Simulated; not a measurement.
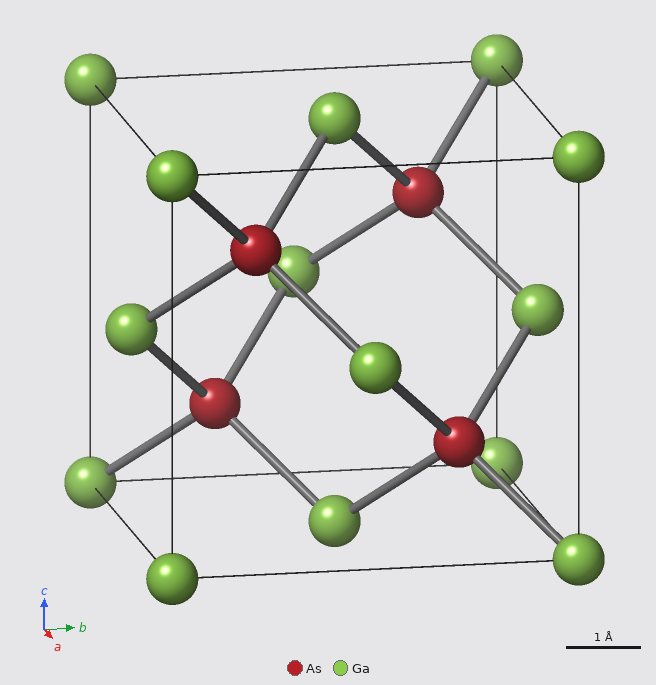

View slightly off an axis, drawn as a ball-and-stick model. The box is the drawn cell (a repeat of the simulation cell); atoms on or close to its faces, edges and corners are drawn wherever they repeat. Cell: a = 5.654 Å, b = 5.654 Å, c = 5.654 Å, α = 90.00°, β = 90.00°, γ = 90.00°.

Summary of the structure:

It has the composition GaAs. Strictly the space group is R3m (No. 160, within 0.01 Å). It is a distorted form of a face-centred cubic structure, space group F-43m (No. 216) within 0.25 Å: zinc blende (sphalerite type). Cell content 4 Ga, 4 As; Z = 4. Each As atom has four Ga in a tetrahedral arrangement at about 2.4 to 2.5 Å around it. Each Ga atom is coordinated by four As in a tetrahedral arrangement at about 2.4 to 2.5 Å. The bonds build a three-dimensional framework.

It goes back to a structure as deposited in the Crystallography Open Database. The cell was then strained or its atoms displaced on purpose. A calculation with the program used it as input.

Timing: the LDA single point behind this (2 atoms in its input) needed 8.6 s (wall time) on one thread (processor not recorded). Launch command: `dft run input.yaml --threads 1 --pin off --max-ram 1228MiB --backend cpu --events-out ev --progress --plain --runs-dir out`. The program was a development build.
